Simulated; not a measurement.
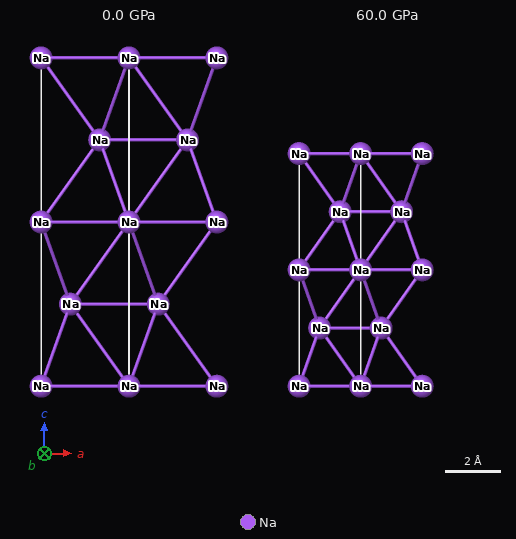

A crystal of Na (set up in P6_3/mmc), relaxed (cell and atoms) at several target pressures. The picture shows the first and the last member. Style: ball-and-stick. Shown: the cell of the calculation, repeated 2 × 1 × 1 with one cell outlined, along the b axis.

Computed with an electronic-structure code: DFT PBE, scalar-relativistic, plane waves, PAW. (plane-wave cutoff 420 eV; k-point mesh 12 × 12 × 4 at 0.0 to 8.0, 18 × 18 × 4 at 15.0, 18 × 18 × 6 at 30.0 and 60.0 GPa; occupations gaussian; smearing width 0.1 eV; no spin polarisation; cell and atoms relaxed; force threshold 0.008 eV/Å)

| pressure (GPa) | volume (Å³/atom) | a (Å) | c (Å) |
| --- | --- | --- | --- |
| 0.0 | 37.024 | 3.753 | 12.143 |
| 3.0 | 29.008 | 3.455 | 11.222 |
| 8.0 | ? | ? | ? |
| 15.0 | 20.021 | 3.042 | 9.991 |
| 30.0 | 16.225 | 2.839 | 9.297 |
| 60.0 | 12.874 | 2.629 | 8.603 |

Fill in the missing row.

Answer. Murnaghan's form V = V₀(1 + B′P/B₀)^(−1/B′), with V₀ = 37.024 Å³ from the row at zero pressure, fits the other rows with B₀ = 8.6 GPa and B′ = 2.92 (largest miss 0.100 Å³). At 8.0 GPa it gives 37.024 × (1 + 2.92 × 8.0/8.6)^(−1/2.92) = 23.618 Å³ per atom. The calculation gives 23.630 Å³/atom (a = 3.225 Å, c = 10.493 Å). The estimate is 0.012 Å³/atom too low. From the first member to the last: Na–Na 3.753 → 2.629 Å, Na–Na 3.730 → 2.632 Å.

The whole series:

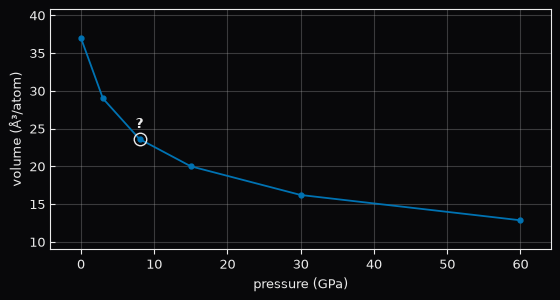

Run times: 6 of the runs behind this (inputs of 4 atoms) took 21 to 53 s of wall time each (median 32 s), on one thread of Arm Neoverse V2 or Intel Xeon Platinum 8488C (Sapphire Rapids). For example: PBE cell relaxation, 53 s. Launch command: `dft run input.yaml --threads 1 --pin off --max-ram 2560MiB --backend cpu --events-out ev --progress --plain --runs-dir out`. The hosts were shared, and the program was a development build.
